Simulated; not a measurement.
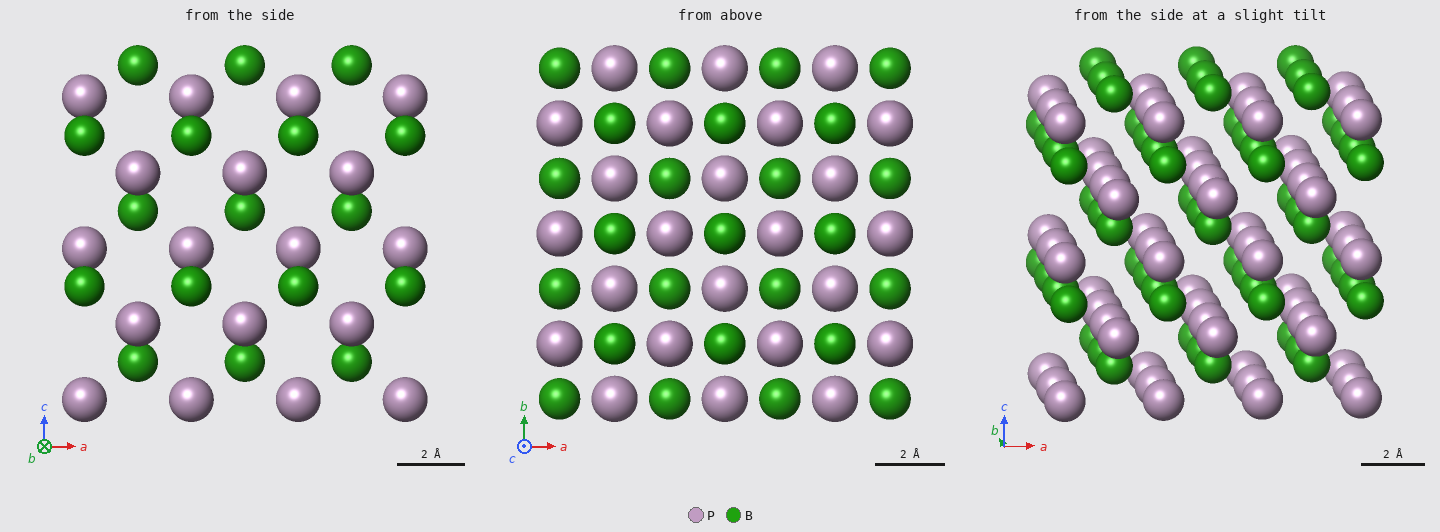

A spheres-only picture of a periodic slab, seen from the side, from above and from the side at a slight tilt. The surface normal points up in side views; the vacuum is left out. 3×3 cells are drawn in the plane, with atoms at the edges repeated.

The cell holds 5 B, 5 P. The slab was cut from bulk BP (F-43m).

What is exposed at the top and at the bottom?

Answer. The top face ends in B, the bottom face in P. The faces differ, so the slab can carry a dipole.

How thick is the slab?

Answer. About 10 Å from the lowest to the highest atom.

How are the atomic planes stacked?

Answer. Ten planes: B / P / B / P / B / P / B / P / B / P.

On which plane does the slab lie?

Answer. (1 0 0).

Results below were computed with DFT PBEsol, scalar-relativistic, plane waves, PAW; the settings were wavefunction cutoff 420 eV, an 8×8×1 mesh of k-points, Gaussian smearing of 0.05 eV, no spin polarisation.

State the work functions.

Answer. 5.46 eV at the top and 6.24 eV at the bottom.

The model was built from a structure as deposited in the Crystallography Open Database, from which, or from its relaxed cell, a slab was cut. The atoms were relaxed in a fixed cell with DFT PBEsol, scalar-relativistic, plane waves, PAW.

Run time: the PBEsol relaxation behind this (10 atoms in its input) took 5 min of wall time on one thread of Intel Xeon at 2.5 GHz (Skylake/Cascade Lake), with a peak memory of 0.52 GiB. Command: `dft run input.yaml --threads 1 --pin off --max-ram 2560MiB --backend cpu --events-out ev --progress --plain --runs-dir out`. The host was shared, so the time is rough. The program was a development build.
